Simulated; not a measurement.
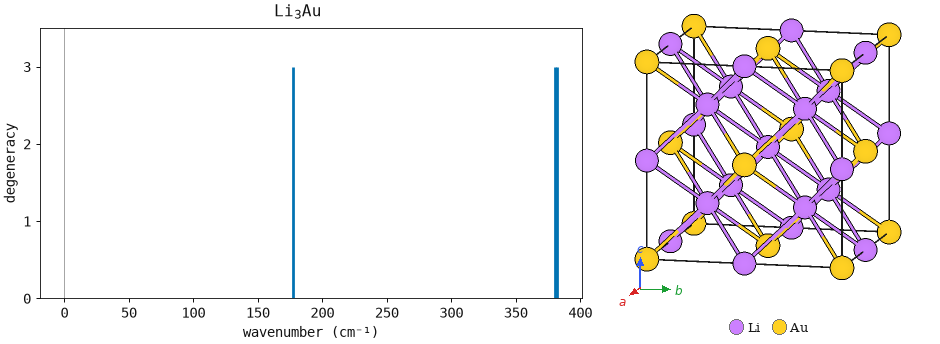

The picture above shows the zone-centre optical phonon frequencies (the three acoustic modes are left out) for Li₃Au, space group Fm-3m (No. 225). The conventional cell is drawn beside the plot.

The given structure:
```xyz
4
Lattice="0.0000 3.0708 3.0708 3.0708 0.0000 3.0708 3.0708 3.0708 0.0000" Properties=species:S:1:pos:R:3 pbc="T T T"
Li    1.5354    1.5354    1.5354
Li    4.6062    4.6062    4.6062
Li    3.0708    3.0708    3.0708
Au    0.0000    0.0000    0.0000
```

How it was computed, with an electronic-structure code: harmonic phonon frequencies at the zone centre with atoms at rest in the given cell, without the long-range term of polar modes, the three translations left out, imaginary frequencies are negative; plane waves with PAW datasets, Γ-centred k mesh. Level: LDA, no spin polarisation.

| setting | value |
| --- | --- |
| wave cutoff | 420 eV |
| k mesh | 12×12×12 |
| occupations | Fermi–Dirac |
| smearing width | 0.15 eV |
| volume relative to the relaxed cell | 1.02 |
| phonon method | linear response |

This calculation gives: highest mode 382.2 cm⁻¹ and lowest optical mode 177.1 cm⁻¹.

Now the cell is compressed by 2.0 % in volume, to 14.19 Å³/atom. Predict the effect.

The highest mode rises from 382.2 to 391.8 cm⁻¹ (+2.5 %) and the lowest optical mode rises from 177.1 to 186.0 cm⁻¹ (+5.0 %). The shift of the highest mode amounts to a Grüneisen parameter of 1.25.

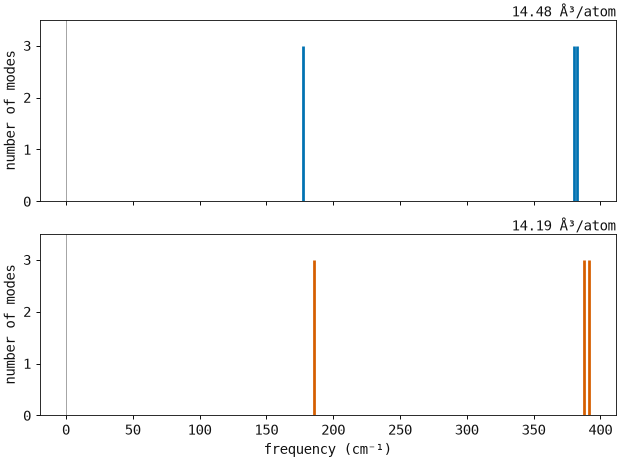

The two results together.

For both, limits of the calculation: metal sensitive to the k mesh.

Time and hardware: two timed runs behind this (LDA phonon) took 58 s of wall time each, on one thread of Arm Neoverse V1. Launch command: `dft run input.yaml --threads 1 --pin off --max-ram 3072MiB --backend cpu --events-out ev --progress --plain --runs-dir out`. The hosts were shared with other jobs. The program was a development build.
